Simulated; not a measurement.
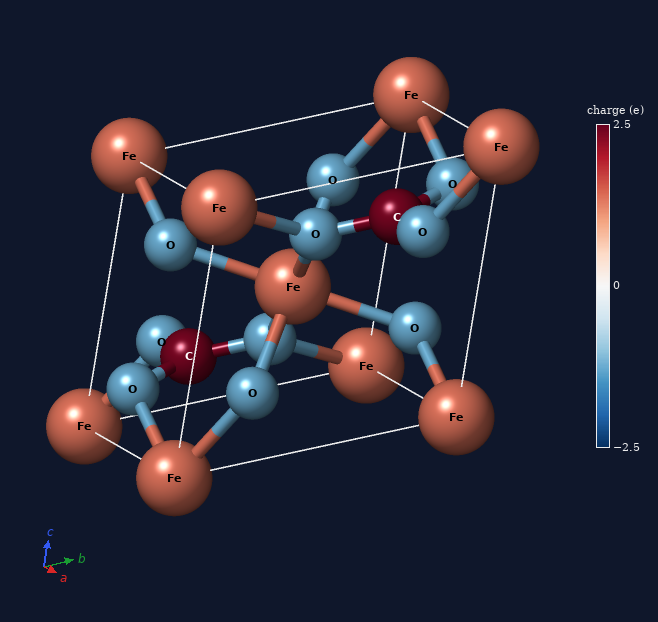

An orthographic ball-and-stick view of the structure, slightly off an axis. The parallelepiped is the cell (the run's own, in a reduced setting). The atoms of this FeCO₃ cell are coloured by their Bader charge.

Calculation details: DFT, PAW plane waves, r2SCAN+U; a basis cut at 500 eV, k-points about 0.24 Å⁻¹ apart, Methfessel-Paxton smearing of 0.23 eV, U_eff = 1.69 eV on Fe d, no spin polarisation (a spin-restricted run, not always the ground state). The pressure of the cell is 30 GPa.

**What do the colours say about charge transfer?**

Most positive: C; most negative: O. Charges: about Fe +1.4 e; C +2.4 e; O -1.2 e.

Note that this is a structure as deposited in the Crystallography Open Database, scaled to 104.7 % of the listed volume, and that it hasn't been relaxed. It was the input of a calculation with the program.

At this level of theory the cell isn't at rest (compressed, at 30 GPa and force components up to 0.6 eV/Å), so its distances can differ from those at equilibrium, the more so the softer the solid.

Run time: the run behind this (10 atoms in its input) needed 1.9 min of wall time on one thread of Arm Neoverse V2. The command was `dft run input.yaml --threads 1 --pin off --max-ram 2560MiB --backend cpu --events-out ev --progress --plain --runs-dir out`. The host was shared, and the program was a development build.
